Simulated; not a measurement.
LaSi$_{2}$. A set of calculations on one system.

Space group I4_1/amd; the calculation finds a residual pressure of about 3 GPa at this fixed cell.

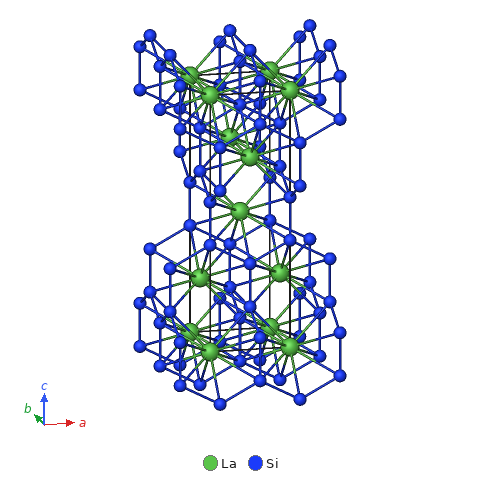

The conventional cell.

The calculation's input:

```
crystal:
  lattice:
    - [0.0, -4.281, 0.0]
    - [4.281, 0.0, 0.0]
    - [-2.1405, 2.1405, 6.875]
  atoms:
    - { symbol: La, position: [0.0, 0.0, 0.0] }
    - { symbol: La, position: [0.75, 0.25, 0.5] }
    - { symbol: Si, position: [0.416, 0.416, 0.832] }
    - { symbol: Si, position: [0.166, 0.666, 0.332] }
    - { symbol: Si, position: [0.334, 0.834, 0.668] }
    - { symbol: Si, position: [0.584, 0.584, 0.168] }
basis:
  ecutwfc: 500
  fft_grid_basis: typed
kpoints:
  mp_grid: { grid: [8, 8, 8] }
hamiltonian:
  xc: pbe
  pseudopotentials: { kind: paw }
scf:
  occupations: { method: gaussian, width: 0.05 }
output:
  forces: true
  stress: true
  eigenvalues: true
  bader: true
  write_density: true
  volumetric_format: npy
  elf: true
```

Run with:

```sh
dft run input.yaml --threads 2 --pin off --max-ram 4096MiB --backend cpu --events-out ev --progress --plain --runs-dir out
```

The picture shows the conventional cell (a = 4.28 Å, b = 4.28 Å, c = 13.75 Å, α = 90.00°, β = 90.00°, γ = 90.00°).

Theory: DFT PBE, scalar-relativistic, plane waves, PAW.

Core electrons are frozen (PAW), so the maps are meaningful between the atoms, not at the nuclei.

### 1. Bonding charge

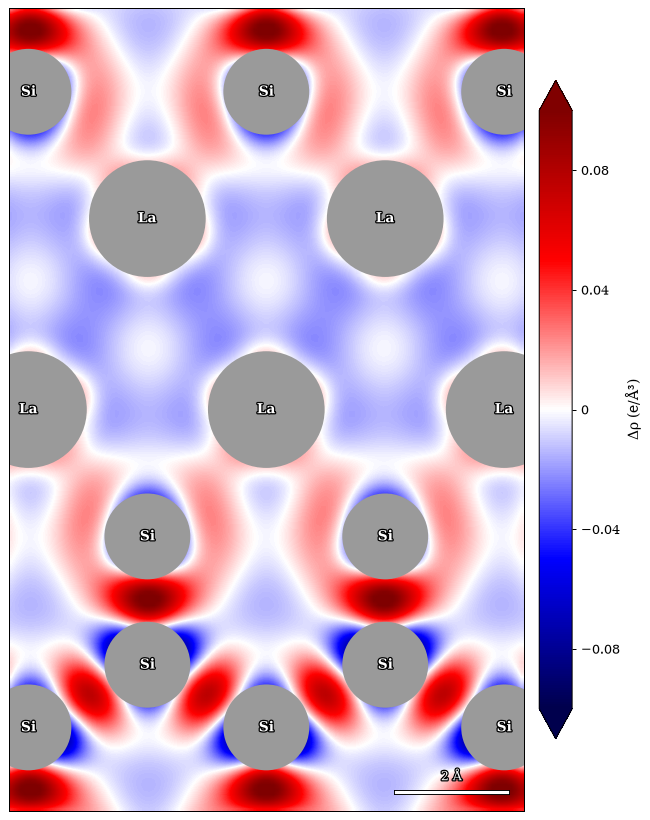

Deformation density (self-consistent density less superposed neutral spherical atoms): a map on the (100) plane of the conventional cell, with grey discs over the atomic cores. Cores are masked to 1.0 Å (La) and 0.8 Å (Si).

> Read the map: where is density gained and where lost?

Si–Si (2.31 Å): Δρ is +0.11 e/Å³ at the midpoint, where it peaks: a build-up of bond charge. La–Si (3.13 Å): Δρ is +0.013 e/Å³ at the midpoint, so little or no bond charge builds up halfway. Over the whole cell, outside the masked cores, the largest gain, 0.11 e/Å³, lies 1.2 Å from a silicon nucleus, and the largest loss lies at the edge of the masked core of Si. The rearranged charge, half the integral of |Δρ|, is about 0.15 e an atom. Bader charges: La +1.30 and Si −0.65 e. Among metals such charges hang on how the charge between the atoms is shared out.

### 2. States by energy

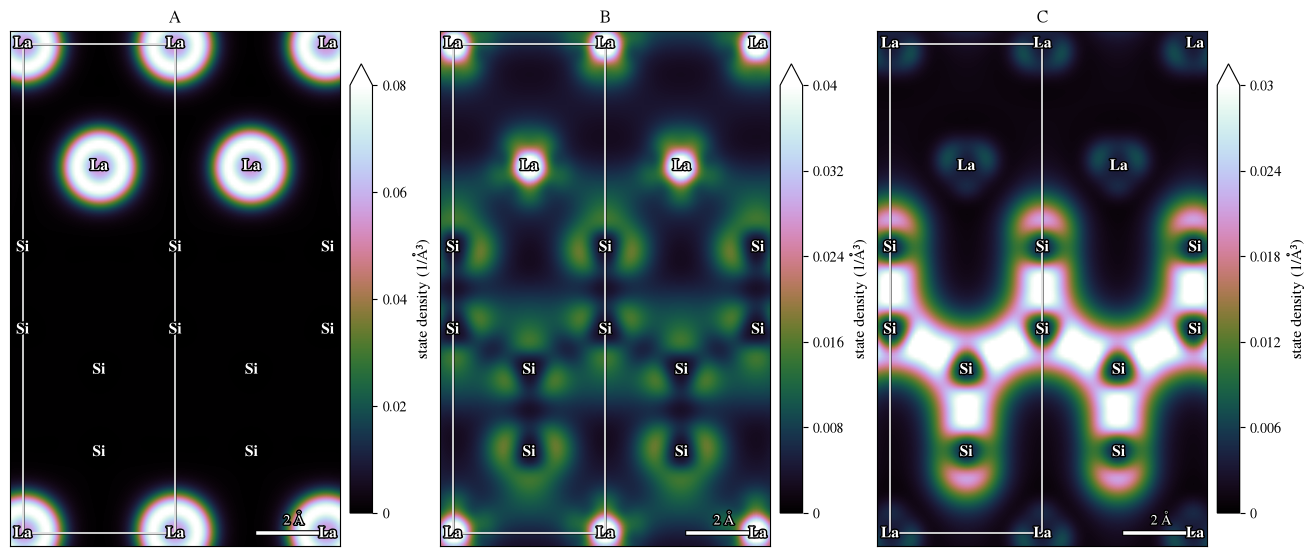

LaSi$_{2}$: densities of the states in three energy windows, on the (010) plane of the conventional cell.

> Match the panels to the energy ranges (zero at the Fermi level): −16.8 to −15.9 eV, −7.6 to −3.8 eV and −0.25 to +0.25 eV.

Panel A: −16.8 to −15.9 eV, a separate group of bands (semicore or deep states), mainly La 5p (95 %).
Panel B: −0.25 to +0.25 eV, the states at the Fermi level, mainly La 5d (35 %), Si 3p (35 %) and Si 3s (15 %).
Panel C: −7.6 to −3.8 eV, the middle third of the occupied valence band, mainly Si 3p (65 %), Si 3s (15 %) and La 5d (10 %).
The characters are Löwdin shares on a minimal set of atomic orbitals. At the bottom of an sp band the diffuse p orbitals of such a set take a share of s-like charge between the atoms, so the p share there is overstated.

### 3. Change of volume

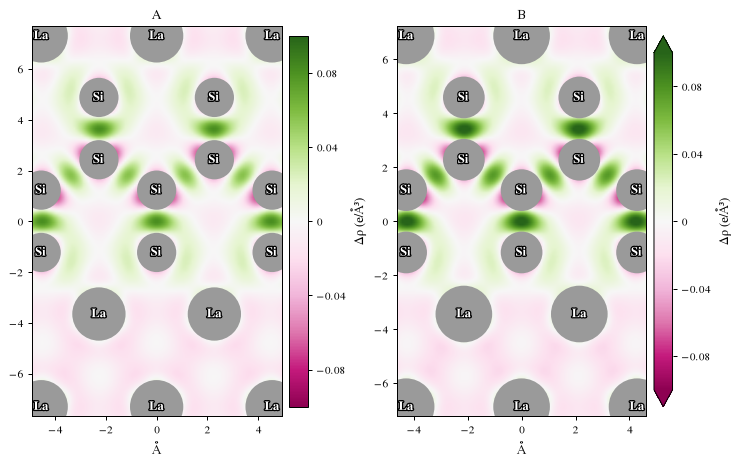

LaSi$_{2}$: deformation density on the (100) plane of the conventional cell at two volumes, with the same fractional coordinates and one colour scale. Grey discs cover the cores.

> How do the two volumes compare, and how does the bonding charge respond?

A is the larger cell: A has 120 % of the volume of B. From B to A, Si–Si goes from 2.31 to 2.45 Å, and Δρ at its midpoint from +0.11 to +0.08 e/Å³. From B to A, La–Si goes from 3.13 to 3.33 Å, and Δρ at its midpoint from +0.013 to +0.010 e/Å³. The pressure is 3.2 GPa in B and −8.3 GPa in A. The rearranged charge is 0.15 e an atom in B and 0.16 e in A.

### 4. Moving an atom

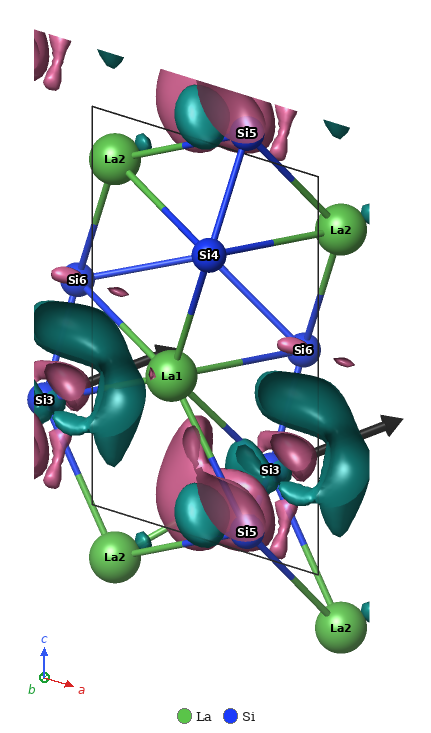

Si3 was moved by 0.10 Å roughly along [2 1 1] in the axes of the cell drawn (arrow, not to scale). Change of the density less the rigid motion of the neutral atom's own density: teal surfaces at +0.003 and pink ones at −0.003 e/Å³, in the cell of the calculation (origin moved) seen along the b axis.

> How do the electrons respond beyond following the atom?

About 0.07 e is rearranged in the cell. Outside the cores the largest gain lies at the edge of the masked core of Si, and the largest loss, 0.010 e/Å³, lies 1.1 Å from a silicon nucleus.

> What restoring force does the calculation give for this move?

The force on it changes by 0.70 eV/Å along the move, against it: a stiffness of about 7 eV/Å² for this sublattice shift.

### 5. Another level of theory

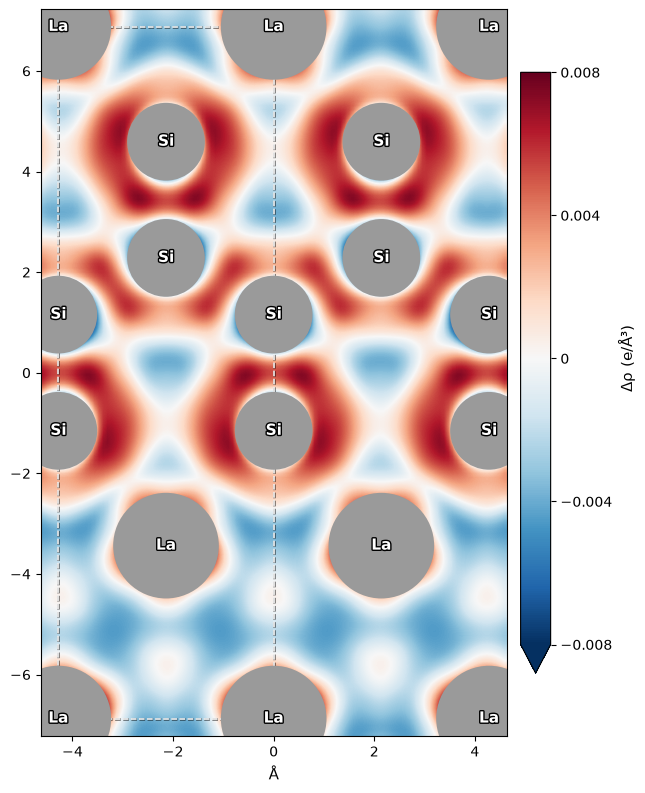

LaSi$_{2}$: difference of two self-consistent densities at the same geometry, ρ(r2SCAN) − ρ(PBE), on the (100) plane of the conventional cell. Grey discs cover the cores, where the PAW densities can't be compared. Cores are masked to 1.0 Å (La) and 0.8 Å (Si).

Both runs: unnamed code, scalar-relativistic, plane waves and PAW, same cutoff, k-points and PAW files (made with PBE).

> What differs between the two levels of theory?

Against PBE, and outside the masked cores, the largest gain, 0.007 e/Å³, lies 1.3 Å from a silicon nucleus, and the largest loss, 0.005 e/Å³, lies 2.0 Å from a lanthanum nucleus and 2.5 Å from a silicon one.
Bader charges are La +1.30 and Si −0.65 e with PBE and La +1.40 and Si −0.70 e with r2SCAN. Among metals such charges hang on how the charge between the atoms is shared out.
At this volume the pressure is 3 GPa with PBE and 3 GPa with r2SCAN.

### 6. Putting it together

The two pressures give a mean stiffness −ΔP/Δln V of about 63 GPa over this range, with the atoms held at their fractional positions.

Cost: 5 timed runs behind this (inputs of 6 atoms) took 14 s to 2 min of wall time each (median 71 s), on 2 threads of Intel Xeon at 2.7 GHz. The hosts were shared, and the program was a development build.
